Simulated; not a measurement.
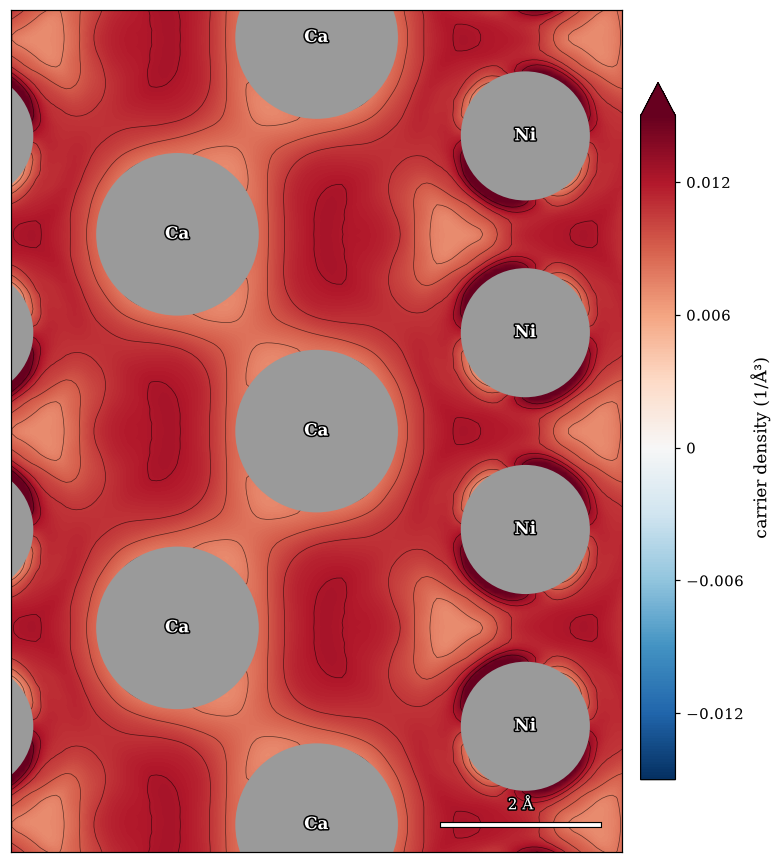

Figure 1: CaNi₂. Where the extra electron sits when 0.2 electron is added to the 6-atom cell of the calculation (uniform compensating background, atoms fixed); the change of density for each carrier, counted positive where the carrier is: a map on the (011) plane of the conventional cell, with grey discs over the atomic cores. Cores are masked to 1.0 Å (Ca) and 0.8 Å (Ni).

Space group Fd-3m; the calculation finds a residual pressure of about 3 GPa at this fixed cell; spin-polarised. The cell comes from a database of computed structures, not from a measurement.

Level of theory: DFT PBE, scalar-relativistic, plane waves, PAW.

In a PAW calculation such maps are meaningful between the atoms, not at the nuclei.

> Describe the change of density.

The added electron is spread through the whole cell, and no element is preferred much beyond its share of the volume; the electrons' screening of the uniform background evens it out. Over the whole cell, outside the cores, it is densest at the edge of the masked core of Ni. The counter-flow of charge adds up to under 0.1 e for each carrier. These are shares of the net change, screening included; the states that take the carrier can be more concentrated. The cell's moment goes from 0.30 to 0.35 μB.

Of two timed runs behind this (inputs of 6 atoms), the shorter needed 57 s of wall time and the longer 62 s, on 2 threads of Arm Neoverse N1. Launch command: `dft run input.yaml --threads 2 --pin off --max-ram 4096MiB --backend cpu --events-out ev --progress --plain --runs-dir out`. The hosts were shared, so the times are rough. The program was a development build.
